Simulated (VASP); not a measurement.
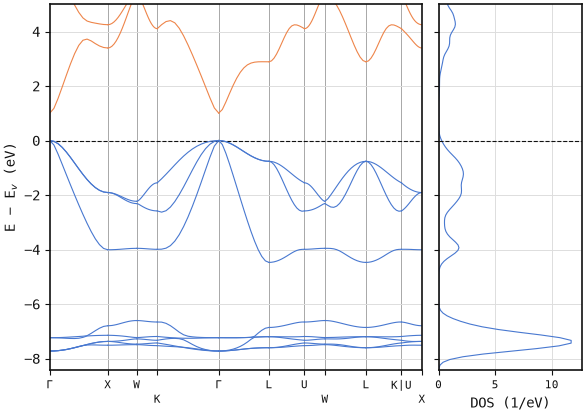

Band structure and density of states. Energies are counted from the top of the valence band. The DOS curve is built from the levels of the k mesh with Gaussians 0.55 eV wide, which also blur the band edges; ripples of that width can come from the mesh.

The material is zincblende CdS, space group F-43m, 2 atoms in the primitive cell; cubic a = 5.836 Å.

Method: PBEsol, VASP PAW PBE potentials, release 64 (Cd, S), no spin polarisation, no spin-orbit coupling, 8×8×8 k mesh, 520 eV cutoff, Gaussian smearing of 0.02 eV (VASP).

Question: Is there a gap? Give its size, its kind and where the band edges lie.

Answer: The bands leave a gap. The gap along this path is 1.01 eV and direct: both edges lie at Γ.

Question: What are the direct gaps at K, X and U?

Answer: The direct gaps are 5.66 eV at K, 5.30 eV at X and 5.66 eV at U.

The PAW data sets were made with another functional. LDA, GGA and most meta-GGA functionals understate gaps. The usual form of CdS is wurtzite, though both occur. The cell was derived from a database entry in an earlier step, so it needn't be the measured one.

Run time: the PBEsol band structure behind this (2 atoms in its input) took 25 s (wall time) on one MPI rank of Intel Xeon 6975P-C (Granite Rapids). Command: `mpirun -np 1 vasp_std > vasp.out`. The host was shared with other jobs.
